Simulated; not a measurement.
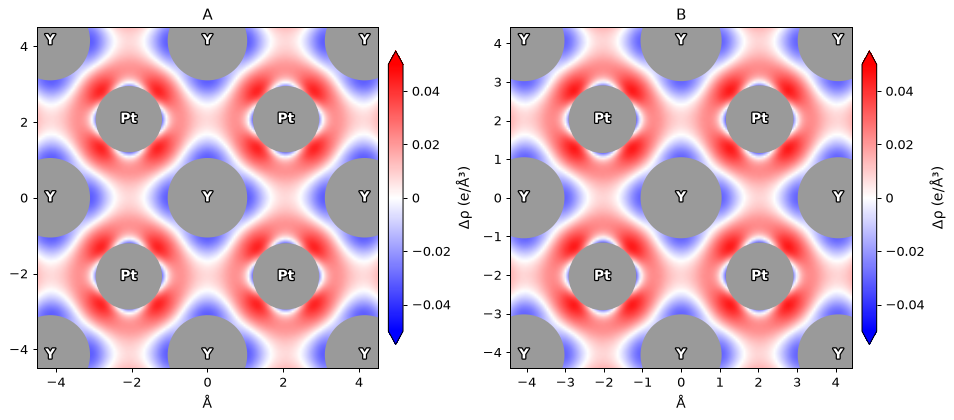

YPt₃: deformation density on the (010) plane of the conventional cell at two volumes, with the same fractional coordinates and one colour scale. Grey discs cover the cores. Panel A has 106 % of the volume of panel B.

Space group Pm-3m.

Method: DFT PBE, scalar-relativistic, plane waves, PAW.

How do bonds, bonding charge and pressure respond to this change of volume?

Answer. From B to A, Pt–Y goes from 2.88 to 2.93 Å, and Δρ at its midpoint from +0.025 to +0.023 e/Å³.
- The pressure is 7.6 GPa in B and −3.0 GPa in A.
- The rearranged charge is 0.26 e an atom in B and 0.26 e in A.

Of two timed runs behind this (inputs of 4 atoms), the shorter took 29 s of wall time and the longer 33 s, on one thread of Arm Neoverse N1. The hosts were shared, and the program was a development build.
